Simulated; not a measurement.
Take the following structure.

```cif
data_structure
_symmetry_space_group_name_H-M 'P 1'
_symmetry_Int_Tables_number 1
_cell_length_a 5.0345
_cell_length_b 5.0345
_cell_length_c 13.2979
_cell_angle_alpha 90.000
_cell_angle_beta 90.000
_cell_angle_gamma 120.000
_cell_volume 291.90
loop_
_atom_site_label
_atom_site_type_symbol
_atom_site_fract_x
_atom_site_fract_y
_atom_site_fract_z
_atom_site_occupancy
Ti1 Ti 0.33333 0.66667 0.31800 1
Ti2 Ti 0.60368 0.00000 0.50000 1
Ti3 Ti 0.00000 0.60368 0.50000 1
Ti4 Ti 0.00000 0.00000 0.34867 1
Ti5 Ti 0.39632 0.39632 0.50000 1
Si1 Si 0.66667 0.33333 0.33333 1
Ti6 Ti 0.00000 0.00000 0.65133 1
Ti7 Ti 0.27035 0.33333 0.83333 1
Ti8 Ti 0.66667 0.93701 0.83333 1
Ti9 Ti 0.66667 0.33333 0.68200 1
Ti10 Ti 0.06299 0.72965 0.83333 1
Si2 Si 0.33333 0.66667 0.66667 1
Ti11 Ti 0.66667 0.33333 0.98466 1
Ti12 Ti 0.93701 0.66667 0.16667 1
Ti13 Ti 0.33333 0.27035 0.16667 1
Ti14 Ti 0.33333 0.66667 0.01534 1
Ti15 Ti 0.72965 0.06299 0.16667 1
Si3 Si 0.00000 0.00000 0.00000 1
```

Question: Give a crystallographic description of this input.

Answer: Chemical formula Ti$_{5}$Si. Its lattice is rhombohedral (trigonal R), its space group R32 (No. 155). The cell comprises 3 formula units: 15 Ti, 3 Si. Within bonding distance, the neighbour counts come to Ti 10 to 12 (mean 10.8) and Si 12. Some metal-metal contacts may not be counted.

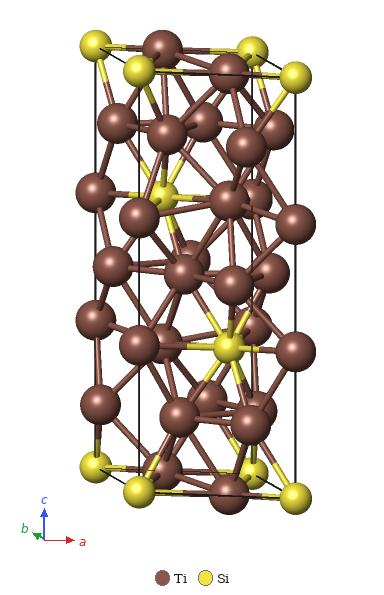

A ball-and-stick picture of a crystal structure, seen slightly off an axis. Atoms at the boundary of the conventional unit cell (the box) are drawn once for each face, edge or corner they touch. Colours: titanium brown, silicon yellow.

The cell started as a structure listed in the Materials Project. It was relaxed at fixed volume with DFT PBEsol, scalar-relativistic, plane waves, PAW.

Cost: the PBEsol fixed-volume relaxation behind this (6 atoms in its input) took 77 s of wall time on one thread of AMD EPYC 9R45 (Zen 5), with a peak memory of 0.84 GiB. The command was `dft run input.yaml --threads 1 --pin off --max-ram 2560MiB --backend cpu --events-out ev --progress --plain --runs-dir out`. The host was shared, and the program was a development build.
